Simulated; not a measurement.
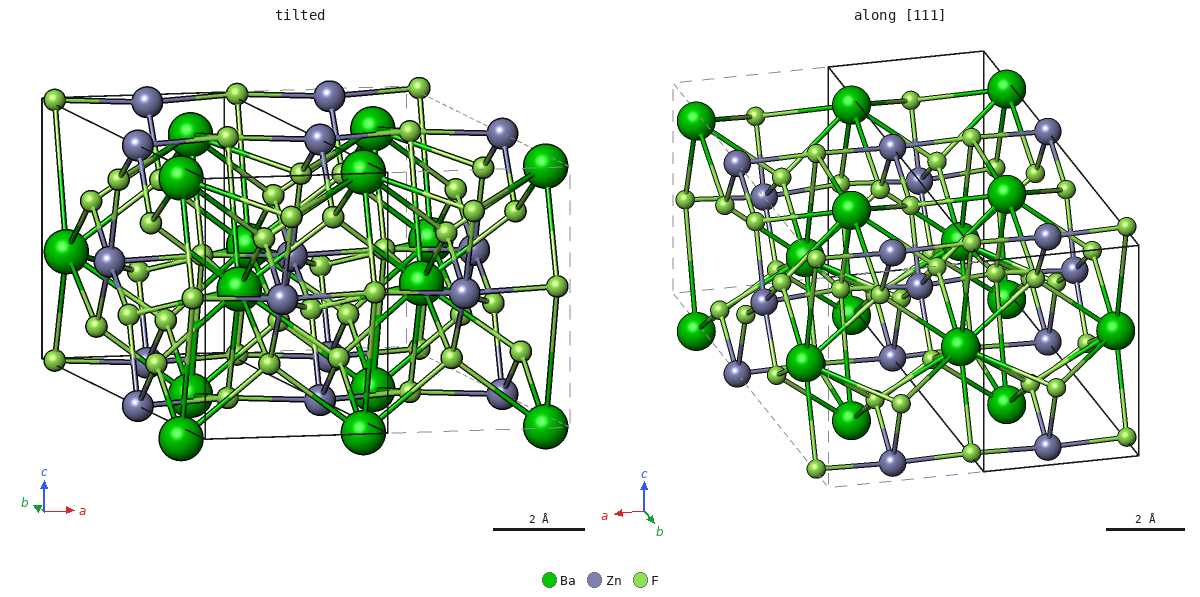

View slightly off an axis and along [111], drawn as a ball-and-stick model. The solid box is one conventional unit cell, and 2×1×1 cells are shown. Cell: a = 4.174 Å, b = 14.563 Å, c = 5.824 Å, α = 90.00°, β = 90.00°, γ = 90.00°.

Explain the picture.

- The formula is BaZnF4.
- The space group is Cmc2_1 (No. 36); the lattice is base-centred orthorhombic.
- The cell comprises 4 formula units: 4 Ba, 4 Zn, 16 F.
- By contacts within bonding range, the coordination numbers are Ba 11, Zn 6 and F 4 to 5 (mean 4.2).

It goes back to a structure listed in the Materials Project. A relaxation with DFT, PBEsol, plane waves, PAW gave the geometry drawn.

Run time: the PBEsol relaxation behind this (12 atoms in its input) took 26 s of wall time on one NVIDIA H100 GPU, with 2 threads of AMD EPYC 7R13 (Zen 3). The host was shared with other jobs. The program was a development build.
